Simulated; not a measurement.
System: Li$_{2}$BeSiO$_{4}$, space group Pc (No. 7), 16 atoms in the cell.

```yaml
crystal:
  lattice:
    - [4.69200, 0.00000, 0.00000]
    - [0.00000, 4.96269, 0.00000]
    - [-0.03540, 0.00000, 6.14561]
  atoms:
    - { symbol: Li, position: [0.00000, 0.16200, 0.56000] }
    - { symbol: Li, position: [0.50000, 0.83800, 0.06000] }
    - { symbol: Li, position: [0.50000, 0.32500, 0.73500] }
    - { symbol: Li, position: [0.00000, 0.67500, 0.23500] }
    - { symbol: Be, position: [0.52000, 0.33000, 0.24500] }
    - { symbol: Be, position: [0.02000, 0.67000, 0.74500] }
    - { symbol: Si, position: [0.00000, 0.17000, 0.00000] }
    - { symbol: Si, position: [0.50000, 0.83000, 0.50000] }
    - { symbol: O, position: [0.35500, 0.16000, 0.05000] }
    - { symbol: O, position: [0.85500, 0.84000, 0.55000] }
    - { symbol: O, position: [0.42000, 0.15000, 0.45500] }
    - { symbol: O, position: [0.92000, 0.85000, 0.95500] }
    - { symbol: O, position: [0.42000, 0.65000, 0.23500] }
    - { symbol: O, position: [0.92000, 0.35000, 0.73500] }
    - { symbol: O, position: [0.84500, 0.34500, 0.20500] }
    - { symbol: O, position: [0.34500, 0.65500, 0.70500] }
```

DFT with r2SCAN, PAW plane waves, no spin polarisation, 5×5×4 k mesh, 500 eV cutoff.

What will the density of states look like?

There is a gap; over the k points computed it is 5.63 eV. By projected weight, the top eV of the valence band is O almost alone; the bottom eV of the conduction band is O (45 %), Li (35 %) and Si (20 %).

The atoms aren't at rest in this cell (largest force 8.1 eV/Å), so the relaxed material can differ.

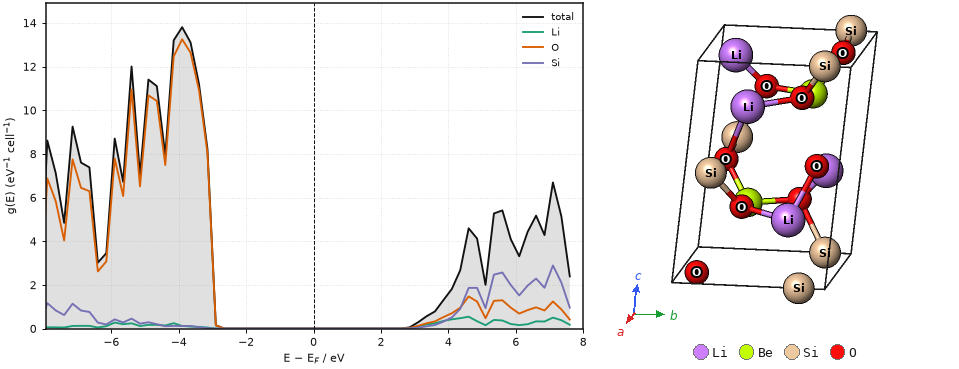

Density of states, beside the structure. Energies are counted from the Fermi level. The partial curves are projected on Löwdin-orthogonalised atomic shells.

Timing: the run behind this (16 atoms in its input) took 34 s of wall time on one thread (processor not recorded). The program was a development build.
